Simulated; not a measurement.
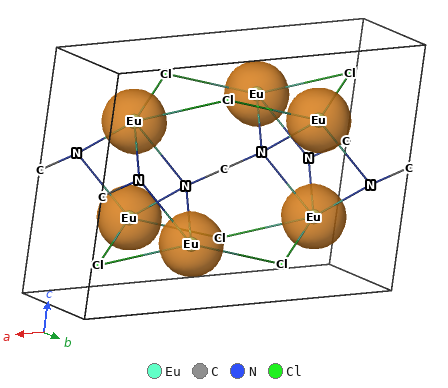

*Eu₂CN₂Cl₂. Isosurfaces of the spin density at +0.2 (orange) and −0.2 e/Å³ (purple), seen at an oblique angle. Sticks mark near contacts.*

Space group C2/m; no Hubbard U on the f states and no spin–orbit coupling; spin-polarised.

All numbers below come from DFT PBEsol, scalar-relativistic, plane waves, PAW.

In a PAW calculation such maps are meaningful between the atoms, not at the nuclei.

Which atoms carry the moments, and with what signs?

Answer. The spin density sits on Eu: +6.7 μB (×4) in one cell of 14 atoms: parallel moments (a ferromagnetic arrangement) in this solution. The cell of the calculation (7 atoms) carries 14.0 μB of net spin moment. Only one sign reaches the isovalue.

Timing: the PBEsol cell relaxation behind this (7 atoms in its input) needed 35 s (wall time) on 8 threads of Intel Xeon 6975P-C (Granite Rapids), with a peak memory of 1 GiB. The host was shared, so the time is rough. The program was a development build.
